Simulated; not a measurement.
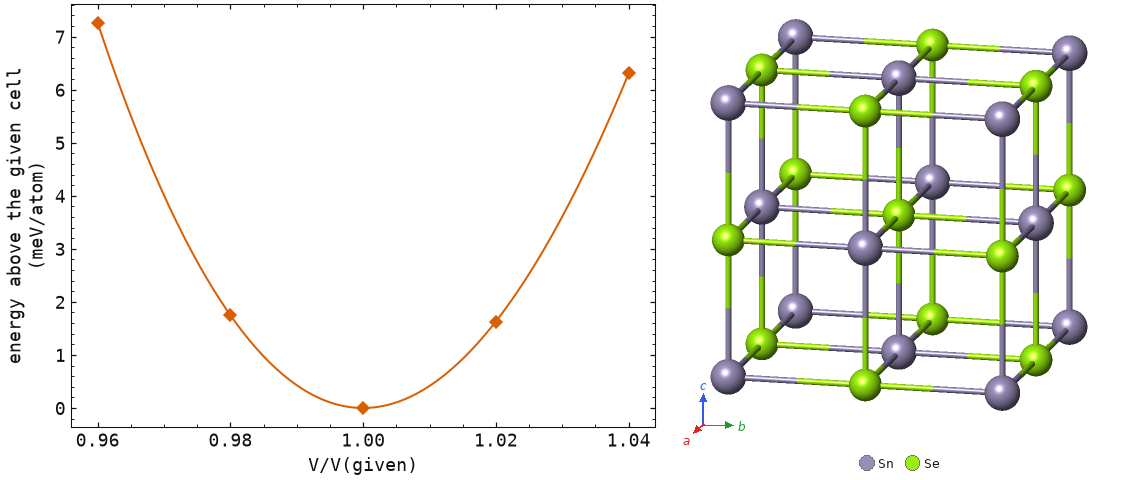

The plot gives the computed energy above the given cell against V/V(given) for SnSe, space group Fm-3m (No. 225). The conventional cell is drawn beside the plot.

Starting cell:
```xyz
2
Lattice="0.0000 3.0305 3.0305 3.0305 0.0000 3.0305 3.0305 3.0305 0.0000" Properties=species:S:1:pos:R:3 pbc="T T T"
Sn    0.0000    0.0000    0.0000
Se    3.0305    3.0305    3.0305
```

How it was computed, with an electronic-structure code: plane-wave density functional theory, PAW datasets, Gaussian smearing 0.05 eV: equation of state, the given cell scaled in volume with shape and atoms relaxed at each volume (as far as symmetry leaves them free); third-order Birch-Murnaghan fit. Level: PBE, no spin polarisation.

- PAW set: soft_2
- wave cutoff: 420 eV
- k mesh: 10×10×10
- symmetry use: detected

V(given) is 27.83 Å³/atom.

From this curve and the settings, what does the calculation give for the pressure at the same points?

The pressure falls from 2.164 GPa at V/V(given) 0.96 to −1.753 GPa at 1.04, and changes sign near 1.00.

```tsv
V/V(given)	pressure (GPa)
0.96	2.164
0.98	1.025
1.00	0.000
1.02	-0.923
1.04	-1.753
```

Time and hardware: 5 of the runs behind this (PBE single point; inputs of 2 atoms) needed 0.87 to 4.9 s of wall time each (median 0.88 s), on 4 threads of Arm Neoverse V2. Launch command: `dft run input.yaml --threads 4 --pin off --max-ram 7168MiB --backend cpu --events-out ev --progress --plain --runs-dir out`. The hosts were shared, so the times are rough. The program was a development build.
